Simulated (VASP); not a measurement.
## From Ge2Pt to ZrO2

System: Ge2Pt (Pnnm, 6 atoms in the cell).
Method of run A: Kohn-Sham DFT of a periodic cell, PBE, VASP PAW PBE potentials, recommended, no spin polarisation (VASP 6.6.1).
System of run B: ZrO2 (P4₂/nmc, 6 atoms in the cell).

On run A: The structure derives from an entry of the Crystallography Open Database. On run B: The structure derives from an entry of the Crystallography Open Database. 

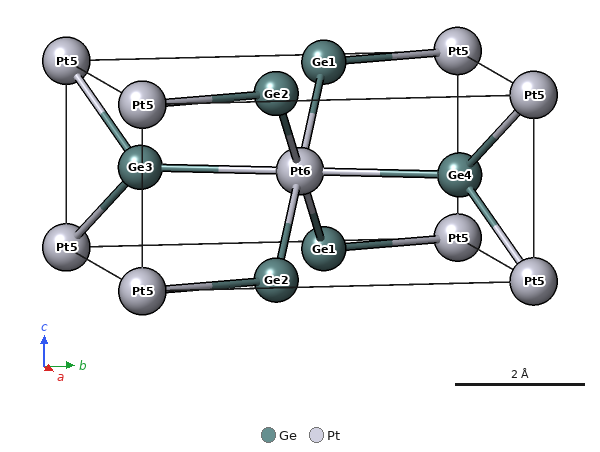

Fig. 1: The starting structure (ball-and-stick view of the cell of the calculation, seen slightly off an axis; atoms are numbered from 1 in the order of the input). Near neighbours in the crystal (not all of them lie inside the picture): Ge has 1 Ge at 2.50 Å and 3 Pt at 2.52 Å; Pt has 6 Ge at 2.52 Å.

INCAR, run A:
```
SYSTEM = Ge2Pt
PREC = Accurate
ENCUT = 520
EDIFF = 1E-6
ISMEAR = 0
SIGMA = 0.1
LREAL = .False.
LASPH = .True.
NELM = 120
ALGO = Normal
ISIF = 3
LWAVE = .False.
LCHARG = .False.
GGA = PE
IBRION = 2
NSW = 90
EDIFFG = -0.01
```

KPOINTS, run A:
```
Automatic mesh
0
Gamma
  5 5 10
  0 0 0
```

POSCAR, run A:
```
Ge2Pt
1.0
    5.7790000000      0.0000000000      0.0000000000
    0.0000000000      6.1970000000      0.0000000000
    0.0000000000      0.0000000000      2.9140000000
Ge Pt
4 2
Direct
    0.1700000000      0.6250000000      0.0000000000
    0.8300000000      0.3750000000      0.0000000000
    0.3300000000      0.1250000000      0.5000000000
    0.6700000000      0.8750000000      0.5000000000
    0.0000000000      0.0000000000      0.0000000000
    0.5000000000      0.5000000000      0.5000000000
```

Launched with:
```bash
cat potpaw_PBE.64/Ge_d/POTCAR potpaw_PBE.64/Pt/POTCAR > POTCAR
mpirun -np 1 vasp_std > vasp.out
```

Hardware: 1 thread of Intel Xeon (Granite Rapids), 64 GiB of memory available, shared host.

OSZICAR and lines of OUTCAR (run A):
```
N       E                     dE             d eps       ncg     rms          rms(c)
DAV:   1     0.877361288713E+03    0.87736E+03   -0.35204E+04  6142   0.454E+03
DAV:   2     0.126414212668E+03   -0.75095E+03   -0.73003E+03  4860   0.106E+03
DAV:   3    -0.218350393127E+02   -0.14825E+03   -0.14268E+03  5074   0.242E+02
DAV:   4    -0.333824535642E+02   -0.11547E+02   -0.11300E+02  5963   0.729E+01
DAV:   5    -0.336758494181E+02   -0.29340E+00   -0.29273E+00  5482   0.126E+01    0.151E+01
DAV:   6    -0.327641852455E+02    0.91166E+00   -0.12485E+01  6136   0.152E+01    0.909E+00
DAV:   7    -0.322349275951E+02    0.52926E+00   -0.20805E+00  5385   0.919E+00    0.409E+00
[...]
DAV:   5    -0.322941308865E+02   -0.36223E-05   -0.55205E-05  5450   0.775E-02    0.595E-03
DAV:   6    -0.322941310431E+02   -0.15665E-06   -0.14086E-06  3276   0.107E-02
  11 F= -.32294131E+02 E0= -.32288688E+02  d E =-.581391E-04
       N       E                     dE             d eps       ncg     rms          rms(c)
DAV:   1    -0.322941829057E+02   -0.52019E-04   -0.18905E-03  6447   0.288E-01    0.430E-02
DAV:   2    -0.322941511811E+02    0.31725E-04   -0.12196E-04  5598   0.131E-01    0.235E-02
DAV:   3    -0.322941406085E+02    0.10573E-04   -0.21676E-05  6070   0.451E-02    0.129E-02
DAV:   4    -0.322941363362E+02    0.42723E-05   -0.10493E-05  4620   0.263E-02    0.312E-03
DAV:   5    -0.322941363494E+02   -0.13202E-07   -0.40578E-06  4175   0.219E-02
  12 F= -.32294136E+02 E0= -.32288692E+02  d E =-.634453E-04
[... from OUTCAR:]
  free energy    TOTEN  =       -32.29413635 eV
  energy without entropy =      -32.28324737  energy(sigma->0) =      -32.28869186
 E-fermi :   7.3155     XC(G=0): -11.5886     alpha+bet :-13.1620
  free  energy   TOTEN  =       -32.2941363494 eV
  energy  without entropy=      -32.2832473680  energy(sigma->0) =      -32.28869186
```

For run B the input was changed thus:
```diff
-SYSTEM = Ge2Pt
+SYSTEM = ZrO2
-  5 5 10
+  7 7 5
-Ge2Pt
+ZrO2
-    5.7790000000      0.0000000000      0.0000000000
-    0.0000000000      6.1970000000      0.0000000000
-    0.0000000000      0.0000000000      2.9140000000
-Ge Pt
-4 2
+    3.5961000000      0.0000000000      0.0000000000
+    0.0000000000      3.5961000000      0.0000000000
+    0.0000000000      0.0000000000      5.1770000000
+Zr O
+2 4
-    0.1700000000      0.6250000000      0.0000000000
-    0.8300000000      0.3750000000      0.0000000000
-    0.3300000000      0.1250000000      0.5000000000
-    0.6700000000      0.8750000000      0.5000000000
+    0.0000000000      0.5000000000      0.2030000000
+    0.0000000000      0.5000000000      0.7030000000
+    0.5000000000      0.0000000000      0.2970000000
+    0.5000000000      0.0000000000      0.7970000000
```

How does run B compare with run A?

The total energies belong to different systems, so their difference says nothing on which is more stable or more accurate. A gap of 4.03 eV opens on the mesh, where run A has none. The volume per atom goes from 18.29 to 11.54 Å³. The SCF takes 91 iterations over all geometry steps against 95. The irreducible k-points go from 54 to 30. On the same kind of shared host run B took about 0.23 times as long.

OSZICAR and lines of OUTCAR (run B):
```
N       E                     dE             d eps       ncg     rms          rms(c)
DAV:   1     0.464519314351E+03    0.46452E+03   -0.28077E+04  1680   0.176E+03
DAV:   2    -0.391546526780E+02   -0.50367E+03   -0.49230E+03  2224   0.462E+02
DAV:   3    -0.680286976197E+02   -0.28874E+02   -0.28784E+02  2408   0.110E+02
DAV:   4    -0.695118117542E+02   -0.14831E+01   -0.14823E+01  2424   0.200E+01
DAV:   5    -0.695489522746E+02   -0.37141E-01   -0.37137E-01  2108   0.277E+00    0.364E+01
DAV:   6    -0.572045467970E+02    0.12344E+02   -0.69547E+01  1988   0.542E+01    0.157E+01
DAV:   7    -0.573155528582E+02   -0.11101E+00   -0.46446E+00  2328   0.132E+01    0.830E+00
[...]
DAV:   4    -0.573373887682E+02    0.11930E-05   -0.19591E-05  2296   0.246E-02    0.178E-02
DAV:   5    -0.573373870340E+02    0.17341E-05   -0.14318E-06  1088   0.106E-02    0.365E-03
DAV:   6    -0.573373865709E+02    0.46310E-06   -0.63015E-07   908   0.599E-03
  12 F= -.57337387E+02 E0= -.57337387E+02  d E =-.124925E-03
       N       E                     dE             d eps       ncg     rms          rms(c)
DAV:   1    -0.573374468846E+02   -0.59851E-04   -0.83921E-03  1680   0.706E-01    0.575E-02
DAV:   2    -0.573374184553E+02    0.28429E-04   -0.19270E-04  2192   0.942E-02    0.287E-02
DAV:   3    -0.573374027146E+02    0.15741E-04   -0.36940E-05  2348   0.494E-02    0.132E-02
DAV:   4    -0.573374021728E+02    0.54186E-06   -0.40392E-06  1864   0.115E-02
  13 F= -.57337402E+02 E0= -.57337402E+02  d E =-.140527E-03
[... from OUTCAR:]
  free energy    TOTEN  =       -57.33740217 eV
  energy without entropy =      -57.33740217  energy(sigma->0) =      -57.33740217
 E-fermi :   6.4850     XC(G=0): -11.5031     alpha+bet :-15.0401
  free  energy   TOTEN  =       -57.3374021728 eV
  energy  without entropy=      -57.3374021728  energy(sigma->0) =      -57.33740217
```

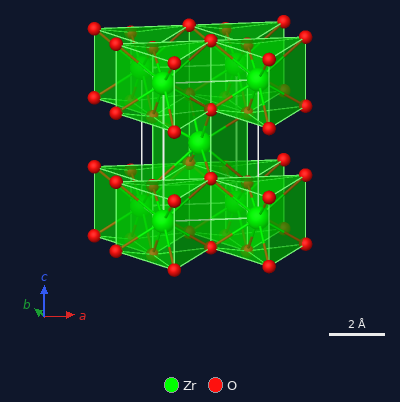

Fig. 2: The input structure of run B (polyhedral view of the cell of the calculation, seen slightly off an axis; polyhedra are completed across the faces of the cell).

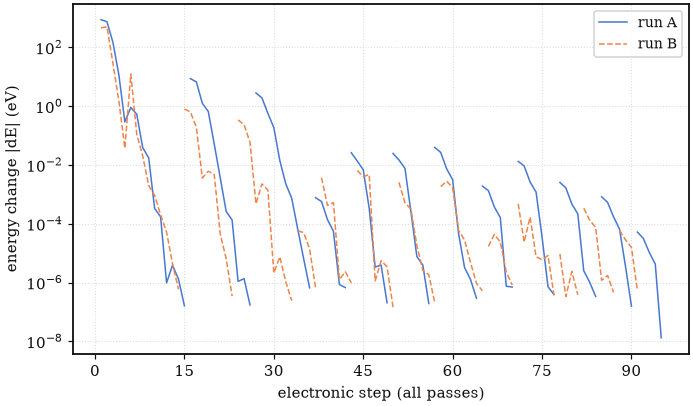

Fig. 3: Convergence of the two runs: energy change |dE| against the electronic step. A break in a curve parts two SCF passes. Run A takes 95 steps in all, and run B takes 91.

The two runs side by side:

```tsv
quantity	run A	run B
outcome	converged	converged
free energy per atom (eV)	−5.3824	−9.5562
energy per atom, smearing taken to zero (eV)	−5.3814	−9.5562
gap on the mesh (eV)	0.00	4.03
pressure (GPa)	0.02	0.04
volume per atom (Å³)	18.29	11.54
largest force (eV/Å)	0.004	0.002
SCF iterations	95	91
irreducible k-points	54	30
```

For run A: Spin–orbit coupling is left out, which matters for Pt. The volume changed by more than 5 % on the plane waves of the start, so the result carries a basis error; a second relaxation from the end is advised.

Run times: of two timed runs behind this (PBE cell relaxation; inputs of 6 atoms), the shorter needed 2.6 min of wall time and the longer 11 min, on one MPI rank of Intel Xeon 6975P-C (Granite Rapids). The machines were shared with other jobs.
